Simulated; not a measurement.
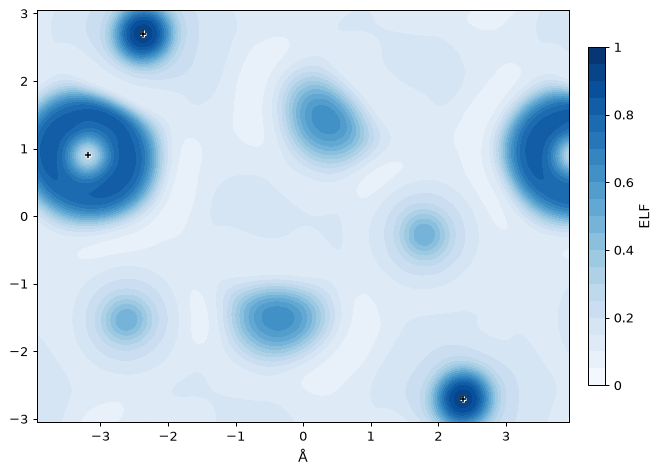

The electron localisation function on a plane through atoms (crosses mark nuclei in the plane).

All numbers below come from an electronic-structure code, DFT, r2SCAN+rVV10, plane waves, PAW.

Candidates:
A. Cs₂ZrI₆, a = 9.82 Å, b = 9.82 Å, c = 4.27 Å, α = 90.00°, β = 90.00°, γ = 120.00°. Space group P-62m; a structure from a database of computed crystals, not necessarily the ambient phase; started from the Ba2SrI6-189 prototype, which need not be the ambient phase.
B. Cu₂O, a = 3.43 Å, b = 3.43 Å, c = 6.31 Å, α = 90.00°, β = 90.00°, γ = 120.00°. Space group P6₃/mmc; a structure from a database of computed crystals, not necessarily the ambient phase; started from the Cs2Pt-194 prototype, which need not be the ambient phase; computed without spin polarisation.
C. ZrZnF₆, a = 8.03 Å, b = 8.03 Å, c = 8.03 Å, α = 90.00°, β = 90.00°, γ = 90.00°. Space group Fm-3m; a structure from a database of computed crystals, not necessarily the ambient phase; started from the database structure prototype, which need not be the ambient phase.

### Which system is this?

Candidate B: Cu₂O on the (111) plane of the conventional cell, which holds Cu and O. Cu–O (1.98 Å): the ELF peaks at about 0.80 in the valence shell of O, 0.6 Å from its nucleus, and is about 0.15 at the midpoint; no localised pair shows between them.

Wall time of the runs: r2SCAN+rVV10 single point (2 runs, 6 to 8 atoms), 7.2 to 18 s each on 2 to 4 threads; r2SCAN+rVV10 relaxation (9 atoms), 6.8 min on 4 threads. They ran on Arm Neoverse V1 or Arm Neoverse V2. The times give a sense of scale, and aren't a controlled comparison. The hosts were shared with other jobs. The program was a development build.
